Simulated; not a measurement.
Consider BiAu2.

Input

```
crystal:
  lattice:
    - [0.0, 4.0501238764, 4.0501238764]
    - [4.0501238764, 0.0, 4.0501238764]
    - [4.0501238764, 4.0501238764, 0.0]
  atoms:
    - { symbol: Bi, position: [0.5, 0.5, 0.5] }
    - { symbol: Bi, position: [0.75, 0.75, 0.75] }
    - { symbol: Au, position: [0.125, 0.125, 0.125] }
    - { symbol: Au, position: [0.625, 0.125, 0.125] }
    - { symbol: Au, position: [0.125, 0.125, 0.625] }
    - { symbol: Au, position: [0.125, 0.625, 0.125] }
basis:
  ecutwfc: 420
kpoints:
  mp_grid: { grid: [8, 8, 8] }
hamiltonian:
  xc: pbesol
scf:
  occupations: { method: gaussian, width: 0.1 }
output:
  forces: true
  stress: true
  eigenvalues: true
  write_density: true
  write_potential: true
  elf: true
  volumetric_format: npy
```

Run with:

```sh
dft run input.yaml --threads 1 --pin off --max-ram 2560MiB --backend cpu --events-out ev --progress --plain --runs-dir out
```

Below, planes, directions and counts refer to the conventional cell (a = 8.10 Å, b = 8.10 Å, c = 8.10 Å, α = 90.00°, β = 90.00°, γ = 90.00°).

Space group Fd-3m; changed on purpose from its base cell (volume × 1.06); computed pressure about −6 GPa in this cell.

Level of theory: DFT PBEsol, scalar-relativistic, plane waves, PAW.

Question: What will maps of the valence pseudo-density and electron localisation function show?

Answer: Au–Au (2.86 Å): the density is about 0.31 e/Å³ at the midpoint; the ELF is about 0.25 at the midpoint (no shared electron pair shows on this line).
Bi–Au (3.36 Å): the density is about 0.14 e/Å³ at the midpoint; the ELF is about 0.20 at the midpoint: no shared electron pair shows on this line.

Question: Does the calculation give a band gap?

Answer: It has no gap at the Fermi level in this calculation.

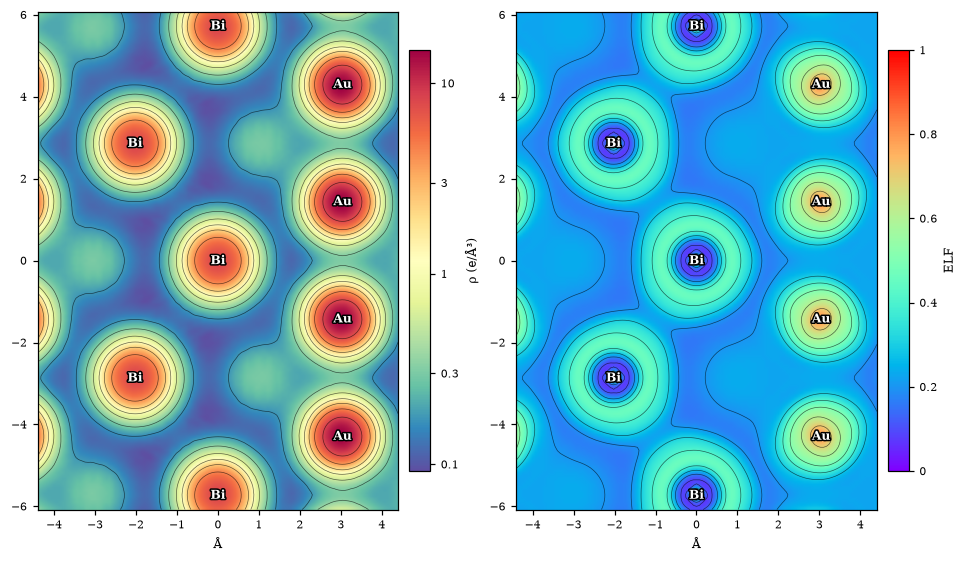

Computed valence pseudo-density and electron localisation function on the (110) plane of the conventional cell, in this order. 

In a PAW calculation such maps are meaningful between the atoms, not at the nuclei.
